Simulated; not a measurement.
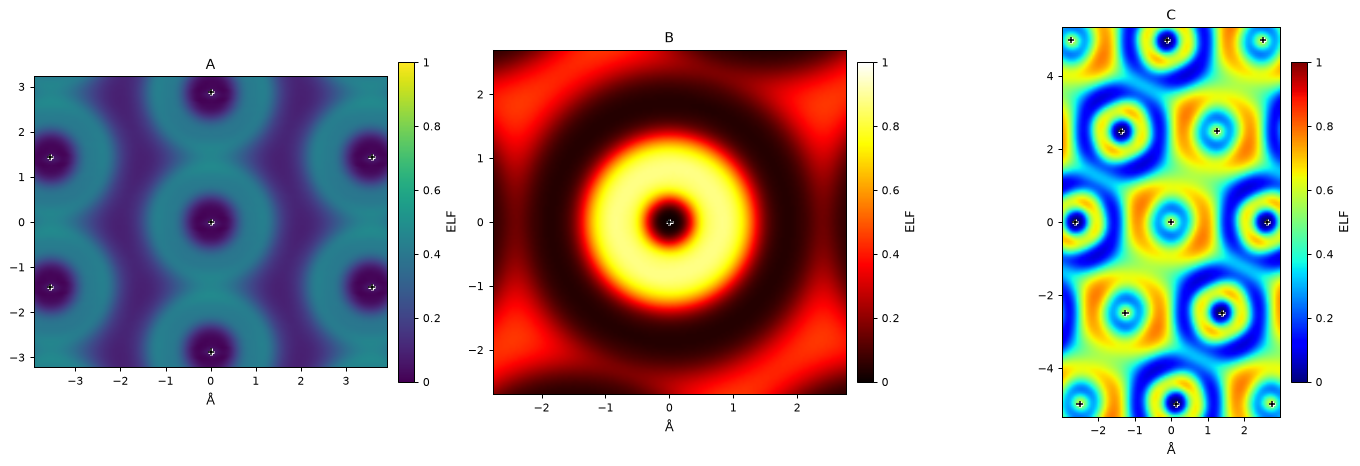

The ELF of 3 systems, each on a plane through atoms (crosses mark nuclei in the plane).

Method: Kohn-Sham DFT of a periodic cell, PBEsol, built-in PAW.

System 1: Rb, the (101̄) plane of the conventional cell. Space group P-1; changed on purpose from its base cell (cell strained at random at fixed volume).

```
CELL_PARAMETERS angstrom
2.83870 2.74882 2.70783
-2.84329 -2.78152 2.74511
2.92087 -2.82641 -2.71242
ATOMIC_POSITIONS crystal
Rb 0.50000 0.00000 0.50000
```

System 2: TiSi, the (111) plane of the conventional cell. Space group Cmmm; a cell that goes back to a database of computed crystals (as listed there, or changed since), not necessarily the ambient phase; computed pressure about −4 GPa in this cell.

```cif
data_structure
_symmetry_space_group_name_H-M 'P 1'
_symmetry_Int_Tables_number 1
_cell_length_a 3.6324
_cell_length_b 4.2352
_cell_length_c 3.8039
_cell_angle_alpha 90.000
_cell_angle_beta 90.000
_cell_angle_gamma 90.000
_cell_volume 58.52
loop_
_atom_site_label
_atom_site_type_symbol
_atom_site_fract_x
_atom_site_fract_y
_atom_site_fract_z
_atom_site_occupancy
Ti1 Ti 0.00000 0.50000 0.00000 1
Ti2 Ti 0.50000 0.00000 0.00000 1
Si1 Si 0.00000 0.00000 0.50000 1
Si2 Si 0.50000 0.50000 0.50000 1
```

System 3: Ge, the (001) plane of the conventional cell. Space group C2/c; a cell that goes back to a database of computed crystals (as listed there, or changed since), not necessarily the ambient phase; computed pressure about −2 GPa in this cell.

```
Ge
1.0
     4.88576   -5.20189    0.00000
     0.00000    0.00000    2.87389
    -4.99180   -0.09984    0.00000
Ge
4
Cartesian
  -1.2479 -0.0250 0.9026
  1.1949 -2.6259 2.3395
  -1.3010 -2.6758 0.5344
  -3.7438 -0.0749 1.9713
```

Which map belongs to which system?

Answer. Panel A is system 3, Ge: the plane holds Ge. Ge–Ge (2.87 Å): the ELF is about 0.45 at the midpoint. Panel B is system 1, Rb: the plane holds Rb. Panel C is system 2, TiSi: the plane holds Ti and Si. Ti–Si (2.63 Å): the ELF peaks at about 0.75 in the valence shell of Si, 0.9 Å from its nucleus, and is about 0.40 at the midpoint.

Wall time of the runs: PBEsol single point (2 runs), 1.5 to 11 s each on 1 to 2 threads; PBEsol band structure (2 atoms), 6.4 s on 2 threads. They ran on Arm Neoverse V1 or Intel Xeon at 2.3 GHz. Launch command of the longest: `dft run input.yaml --threads 1 --pin off --max-ram 3584MiB --backend cpu --events-out ev --progress --plain --runs-dir out`. Each time covers all that its run computed. The hosts were shared, and the program was a development build.
